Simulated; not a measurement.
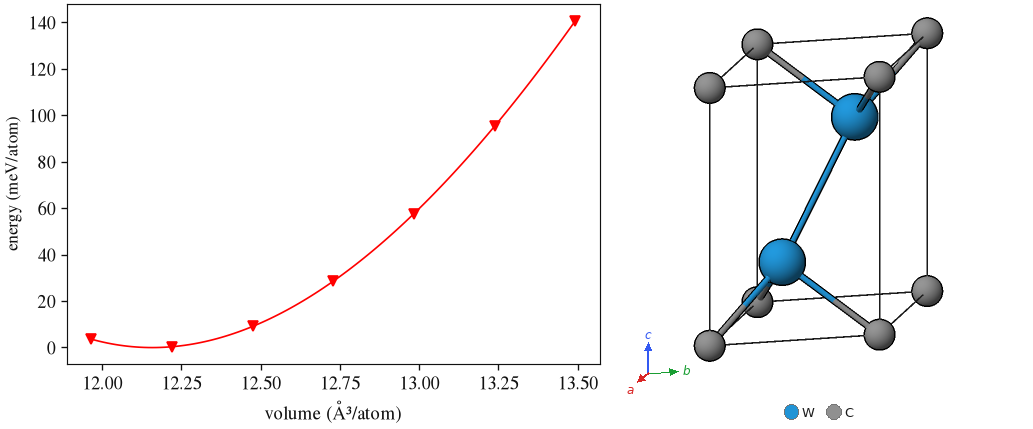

The picture above shows the energy against volume for W₂C, space group P-3m1 (No. 164). The conventional cell is drawn beside the plot.

Structure:
```cif
data_structure
_symmetry_space_group_name_H-M 'P 1'
_symmetry_Int_Tables_number 1
_cell_length_a 3.0700
_cell_length_b 3.0700
_cell_length_c 4.6784
_cell_angle_alpha 90.000
_cell_angle_beta 90.000
_cell_angle_gamma 120.000
_cell_volume 38.19
loop_
_atom_site_label
_atom_site_type_symbol
_atom_site_fract_x
_atom_site_fract_y
_atom_site_fract_z
_atom_site_occupancy
W1 W 0.66667 0.33333 0.25367 1
W2 W 0.33333 0.66667 0.74633 1
C1 C 0.00000 0.00000 0.00000 1
```

Calculation: all-electron LAPW DFT, no spin polarisation; energies at scaled volumes of the given cell, shape and fractions fixed, counted from the fit's minimum, third-order Birch-Murnaghan fit. Level: LDA.

| setting | value |
| --- | --- |
| k mesh | 10×10×6 |
| occupations | Fermi–Dirac |
| smearing width | 0.05 eV |
| potentials | all electron LAPW, scalar relativistic |
| program settings | basis error eV/atom 0.002 |

This calculation gives: equilibrium volume 12.16 Å³/atom and bulk modulus 371 GPa.

Now the level changes from LDA to PBEsol. How do these quantities change?

The equilibrium volume rises from 12.16 to 12.35 Å³/atom (+1.6 %) and the bulk modulus falls from 371 to 357 GPa (−3.8 %).

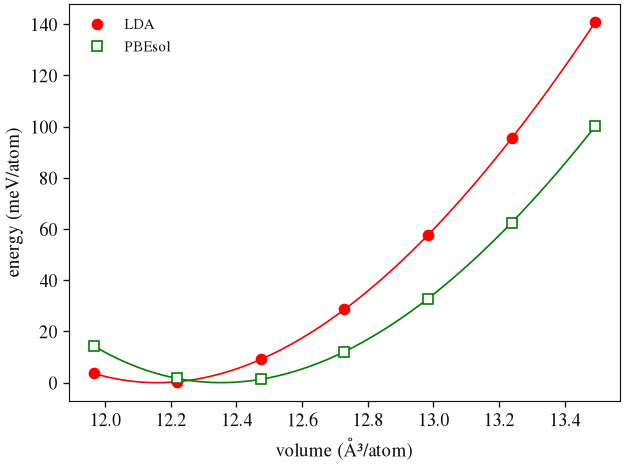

The two results together.

For both, limits of the calculation: the atomic fractions, and in a volume scan the shape, are frozen while scaling, which makes layered, chain and framework solids too stiff.

V0 and the bulk modulus come from third-order Birch–Murnaghan fits.

Wall times with 3 atoms in the input: PBEsol equation of state, 2.7 min; LDA equation of state, 2.9 min. They ran on 2 threads of AMD EPYC 7R13 (Zen 3). The times give a sense of scale, and aren't a controlled comparison. The hosts were shared, so the times are rough. The program was a development build.
